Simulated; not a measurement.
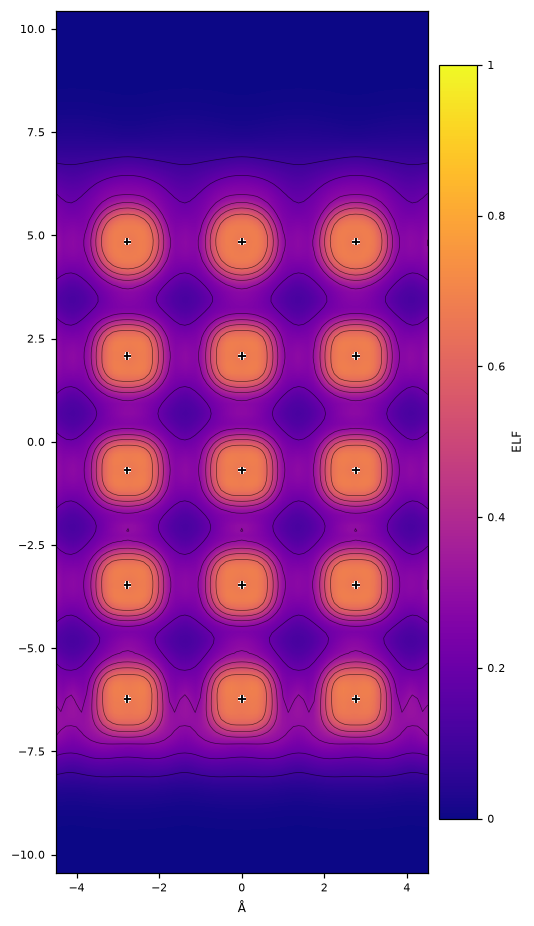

The electron localisation function on a plane through atoms (crosses mark nuclei in the plane).

Theory: DFT PBEsol, scalar-relativistic, plane waves, PAW.

Candidates:
A. Pt (slab), a = 2.77 Å, b = 3.92 Å, c = 27.47 Å, α = 90.00°, β = 90.00°, γ = 90.00°. Not relaxed (largest force component 1.0 eV/Å).
B. BaH$_{2}$, a = 6.64 Å, b = 4.11 Å, c = 7.71 Å, α = 90.00°, β = 90.00°, γ = 90.00°. Space group Pnma.

Q: Which candidate gave the map?

A: Candidate A: Pt on the (010) plane of the calculation cell, a cut from vacuum to vacuum, which holds Pt. Pt–Pt (2.77 Å): the ELF is about 0.25 at the midpoint (no shared electron pair shows on this line).

Of two timed runs behind this, the shorter took 37 s of wall time and the longer 2.2 min, on 2 to 8 threads of AMD EPYC (Zen 3) or Intel Xeon at 2.5 GHz (Skylake/Cascade Lake). Shared hosts; development build.
